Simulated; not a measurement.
Cell and atoms:

```xyz
8
Lattice="3.4393 0.0000 0.0000 0.0000 3.4393 0.0000 0.0000 0.0000 11.5933" Properties=species:S:1:pos:R:3 pbc="T T T"
Nb    0.0000    1.7196    8.7014
Nb    1.7196    1.7196    0.0065
As    1.7196    0.0000    9.6461
As    0.0000    0.0000    0.9511
Nb    1.7196    0.0000    2.9048
Nb    0.0000    0.0000    5.8031
As    0.0000    1.7196    3.8495
As    1.7196    1.7196    6.7478
```

### What does this file describe?

It has the composition NbAs. Its lattice is body-centred tetragonal, its space group I4_1md (No. 109). Content of the cell: 4 Nb, 4 As (Z = 4). The Nb atoms are each bonded to six As in a trigonal prismatic arrangement at 2.60 to 2.61 Å. Each As atom has six Nb in a trigonal prismatic arrangement at 2.60 to 2.61 Å around it. Some metal-metal contacts may not be counted. The bonds build a three-dimensional framework.

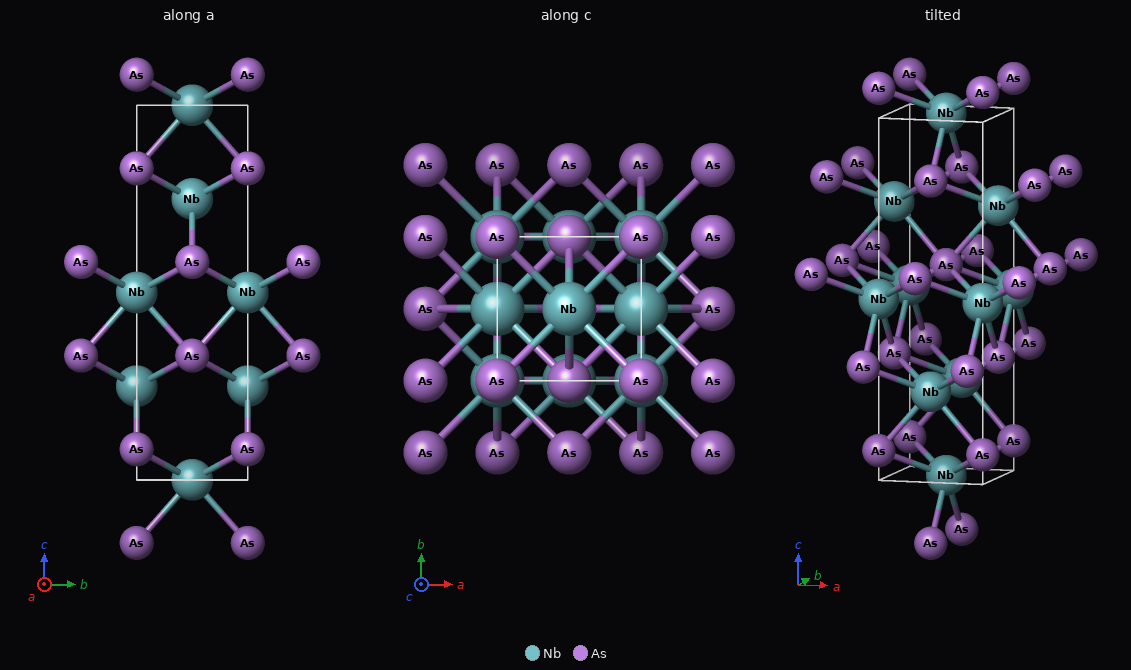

Ball-and-stick drawing of the structure, looking along the a axis, along the c axis and slightly off an axis. Atoms at the boundary of the conventional unit cell (the box) are drawn once for each face, edge or corner they touch. Some atoms of the next cells are drawn as well. Colours: niobium teal, arsenic purple.

It goes back to a structure listed in the Materials Project, with elements exchanged, so it need not be a known form of the compound. This is the structure after a relaxation with the program, DFT PBEsol, scalar-relativistic, plane waves, PAW.

Run time: a run of the PBEsol cell relaxation behind this (4 atoms in its input) took 3.6 min (wall time) on 2 threads of Arm Neoverse V2, with a peak memory of 1 GiB. The command was `dft run input.yaml --threads 2 --pin off --max-ram 5120MiB --backend cpu --events-out ev --progress --plain --runs-dir out`. The host was shared, so the time is rough. The program was a development build.
